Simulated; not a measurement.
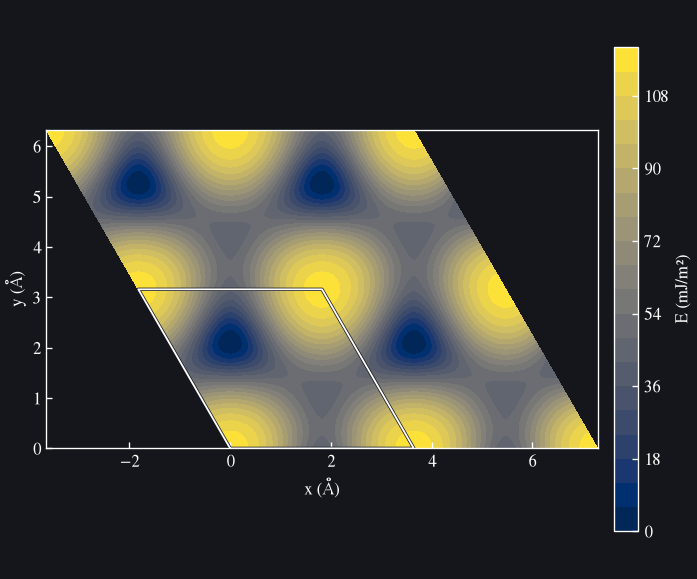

Energy landscape of a bilayer of two ZrS₂ sheets (1T type) (6 atoms in the cell). The upper layer of a bilayer is slid over the lower one; relaxed at each slide: the heights of all atoms; the origin of the map has S4 above S3. Places are given modulo a cell vector. The map is drawn in real space over the plane of the slide. Grid: 6 × 6 points; 10 points were computed and 26 follow by symmetry. Energies are in mJ/m², from the lowest grid point. Method: DFT PBE+D3(BJ), scalar-relativistic, plane waves, PAW. Settings: cutoff 420 eV, k-mesh 9×9×1, gaussian smearing 0.05 eV, no spin polarisation.

In the figure: filled contours, the outline of one cell of the 2 × 2 shown. Between grid points the surface is interpolated. 

> Where are the wells?

The lowest grid point is at (2/6, 4/6) of the cell vectors. The highest grid point, (0/6, 0/6) of the cell vectors, lies 118 mJ/m² above the lowest. Facing atoms of the upper layer at the lowest point: S above S of a deeper plane, the Zr behind them above Zr; at the highest: S above S, the Zr behind them above S. The relaxed distance between the facing planes is 2.83 Å at the lowest and 3.36 Å at the highest point.

Grid values (mJ/m²):

| second ↓, first → | 0/6 | 1/6 | 2/6 | 3/6 | 4/6 | 5/6 |
| --- | --- | --- | --- | --- | --- | --- |
| 5/6 | 106 | 78 | 30 | 30 | 78 | 106 |
| 4/6 | 71 | 30 | 0 | 30 | 71 | 86 |
| 3/6 | 43 | 30 | 30 | 43 | 55 | 55 |
| 2/6 | 71 | 78 | 71 | 55 | 44 | 55 |
| 1/6 | 106 | 106 | 86 | 55 | 55 | 86 |
| 0/6 | 118 | 106 | 71 | 43 | 71 | 106 |

Time for the 10 points that were run: 19 min on 1 thread of Arm Neoverse V1, on a shared host.

PAW datasets: the set soft_1.
